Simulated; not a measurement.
Consider SrCa$_{2}$EuS$_{4}$.

Input

```
crystal:
  lattice:
    - [0.0, -8.1320302653, 0.0]
    - [8.1320302653, 0.0, 0.0]
    - [-4.0660151326, 4.0660151326, 5.7563458244]
  atoms:
    - { symbol: Ca, position: [0.499096026, 0.002077505, 0.0053333522] }
    - { symbol: Ca, position: [1.002282558, 0.0011621764, 0.0009418091] }
    - { symbol: Ca, position: [0.4997154588, 0.4958886652, -0.0025054295] }
    - { symbol: Ca, position: [1.002334356, 0.4999096963, -0.0022612808] }
    - { symbol: Eu, position: [0.4985105619, 0.5013351683, 0.5026706131], spin: -7.0 }
    - { symbol: Sr, position: [-0.0030812037, 0.499548814, 0.4997491074] }
    - { symbol: Sr, position: [0.501319248, -0.0034839277, 0.4954003133] }
    - { symbol: Eu, position: [0.004088269, 0.0012205354, 0.5019690606], spin: 7.0 }
    - { symbol: S, position: [0.7503801307, 0.7444355471, 0.4980205592] }
    - { symbol: S, position: [0.2459855213, 0.7476672154, 0.4929608739] }
    - { symbol: S, position: [0.7522605184, 0.2522009892, 0.5004725227] }
    - { symbol: S, position: [0.2535526146, 0.2473637863, 0.4993267022] }
    - { symbol: S, position: [0.245880642, 0.2447959125, -0.0017816715] }
    - { symbol: S, position: [0.7525764947, 0.2526493446, 0.0018547317] }
    - { symbol: S, position: [0.2483295476, 0.7512423856, 0.0018995546] }
    - { symbol: S, position: [0.7511579448, 0.7495942381, -0.0004903624] }
basis:
  ecutwfc: 420
kpoints:
  mp_grid: { grid: [4, 4, 4] }
hamiltonian:
  xc: pbesol
scf:
  occupations: { method: gaussian, width: 0.05 }
  lower_state_search: "off"
output:
  forces: true
  stress: true
  eigenvalues: true
  populations: true
  hubbard: { sites: [{ species: Eu, l: f }] }
  write_density: true
  write_potential: true
  elf: true
  volumetric_format: npy
magnetization:
  spin_polarized: true
relax:
  adjacent_minimum: "off"
  f_tol: 0.03
  max_steps: 45
  cell: { stress_tol: 0.2 }
```

Run with:

```sh
dft run input.yaml --threads 8 --pin off --max-ram 14336MiB --backend cpu --events-out ev --progress --plain --runs-dir out
```

The fields are those of the run's last geometry, not of the input's.

No Hubbard U on the f states and no spin–orbit coupling; spin-polarised.

Method: DFT PBEsol, scalar-relativistic, plane waves, PAW.

Question: Predict the valence pseudo-density, electron localisation function and spin density between the atoms.

Answer: Ca–S (2.88 Å): ρ is about 0.18 e/Å³ halfway, with its minimum of 0.16 e/Å³ about 1.3 Å from Ca; the ELF peaks at about 0.85 in the valence shell of S, 0.9 Å from its nucleus, and is about 0.30 at the midpoint; a largely ionic contact.
Sr–S (2.88 Å): ρ at the midpoint is about 0.21 e/Å³; the ELF peaks at about 0.85 in the valence shell of S, 0.8 Å from its nucleus, and drops to about 0.10 between the two atoms; an ionic contact with no shared pair.
The largest spin moments sit on Eu: +6.7 μB and −6.7 μB in one cell of 16 atoms: antiferromagnetic in this solution, which needn't be the ground state, with every nearest magnetic neighbour opposed. The cell of the calculation (16 atoms) carries 0.0 μB of net spin moment.

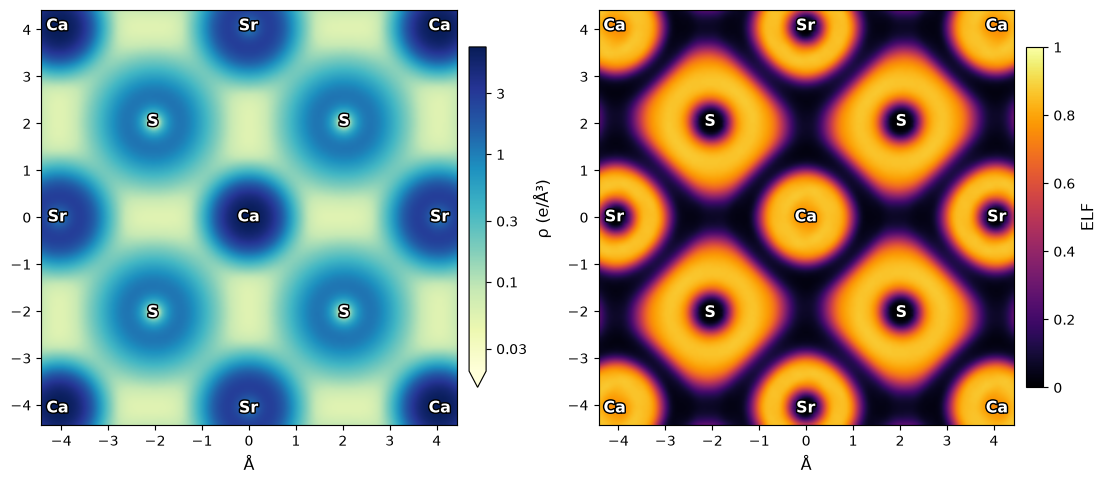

Computed valence pseudo-density and electron localisation function on the (11̄0) plane of the calculation cell, in this order. 

Core electrons are frozen (PAW), and the valence fields are smoothed inside the atomic spheres.

The PBEsol cell relaxation behind this (16 atoms in its input) took 4.9 min of wall time on 8 threads of Arm Neoverse V2, with a peak memory of 3 GiB. The host was shared, so the time is rough. The program was a development build.
